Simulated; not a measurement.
Consider AlCu3.

The calculation's input:

```
crystal:
  lattice:
    - [0.0577602198, 2.888010988, 2.888010988]
    - [2.888010988, 0.0577602198, 2.888010988]
    - [2.9457712078, 2.9457712078, 0.0]
  atoms:
    - { symbol: Cu, position: [0.75, 0.75, 0.75] }
    - { symbol: Cu, position: [0.25, 0.25, 0.25] }
    - { symbol: Cu, position: [0.5, 0.5, 0.5] }
    - { symbol: Al, position: [0.0, 0.0, 0.0] }
hamiltonian:
  xc: pbesol
  pseudopotentials: { kind: paw }
kpoints:
  mp_grid: { grid: [7, 7, 7] }
scf:
  occupations: { method: fermi_dirac, width: 0.05 }
output:
  forces: true
  stress: true
  eigenvalues: true
  write_density: true
  write_potential: true
  elf: true
  volumetric_format: npy
```

Launched as:

```sh
dft run input.yaml --threads 2 --pin off --max-ram 5632MiB --backend cpu --events-out ev --progress --plain --runs-dir out
```

Below, planes, directions and counts refer to the conventional cell (a = 4.00 Å, b = 4.17 Å, c = 5.78 Å, α = 90.00°, β = 90.00°, γ = 90.00°).

Space group Immm; a cell that goes back to a database of computed crystals (as listed there, or changed since), not necessarily the ambient phase.

Method: Kohn-Sham DFT of a periodic cell, PBEsol, built-in PAW.

Question: Predict the valence pseudo-density and electron localisation function between the atoms.

Answer: Cu–Cu (2.53 Å): ρ is about 0.28 e/Å³ halfway; the ELF is about 0.25 at the midpoint; no localised pair shows between them.
Al–Cu (2.53 Å): the density is about 0.27 e/Å³ at the midpoint; the ELF is about 0.40 at the midpoint.

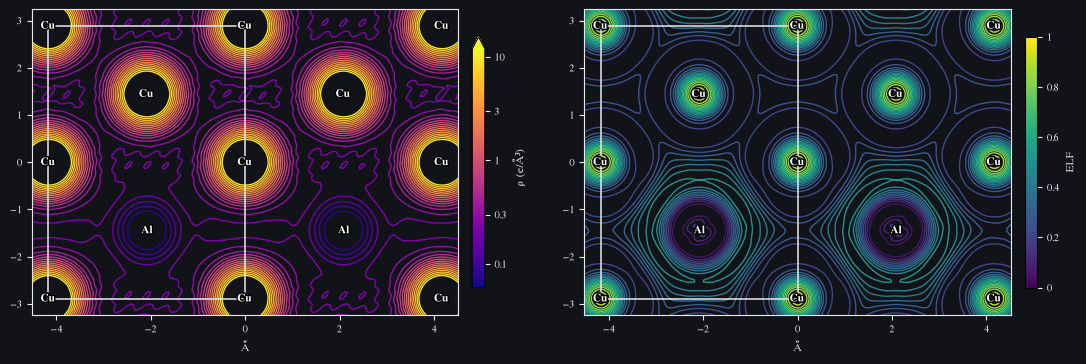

Computed valence pseudo-density and electron localisation function on the (100) plane of the conventional cell, in this order. 

The density is the valence pseudo-density of a PAW calculation; it isn't the true density close to the nuclei.

Timing: the PBEsol single point behind this (4 atoms in its input) took 3.4 s on 2 threads of Arm Neoverse V2, with a peak memory of 0.38 GiB. The host was shared, so the time is rough. The program was a development build.
